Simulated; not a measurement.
Convergence test: the k-point mesh is varied and all else is held.
MgTl (Pm-3m, 2 atoms in the cell); the program, DFT, PBE, all-electron LAPW, scalar-relativistic; cutoff 170.01 eV, Fermi–Dirac smearing of 0.05 eV.
ΔE is the free energy less its value at the densest setting, 13×13×13.
Dashed lines or grey bands mark the tolerance: 1 meV/atom and 0.1 GPa.
On logarithmic panels, open markers lie below the reference value and filled ones above.
Values: 3×3×3, 4×4×4, 7×7×7 and 13×13×13.

Question: How do the results converge (to 1 meV/atom and 0.1 GPa)?

Answer: The free energy at the last setting but one, 7×7×7, is still more than 1 meV/atom from the densest setting's value, so the scan doesn't show it converged. It is off by 50 meV/atom at 3×3×3, 92 meV/atom at 4×4×4 and 2.1 meV/atom at 7×7×7 (always above it). The pressure at the last setting but one, 7×7×7, is still more than 0.1 GPa from the densest setting's value, so the scan doesn't show it converged. It is off by 3.9 GPa at 3×3×3, 0.84 GPa at 4×4×4 and 0.67 GPa at 7×7×7 (on both sides of it).

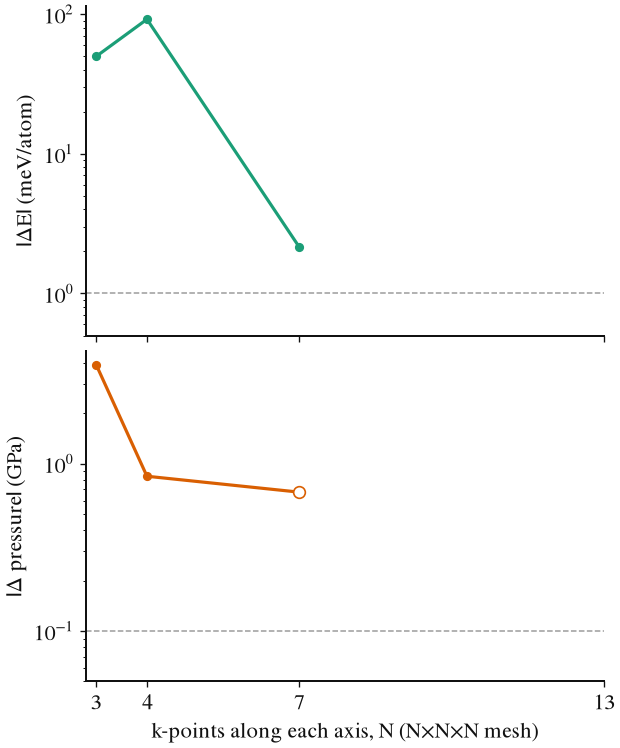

Time and hardware: 4 timed runs behind this (inputs of 2 atoms) took 1.5 to 14 s of wall time each, on one thread of Arm Neoverse V2. Launch command: `dft run input.yaml --threads 1 --pin off --max-ram 2048MiB --backend cpu --events-out ev --progress --plain --runs-dir out`. The hosts were shared with other jobs. The program was a development build.
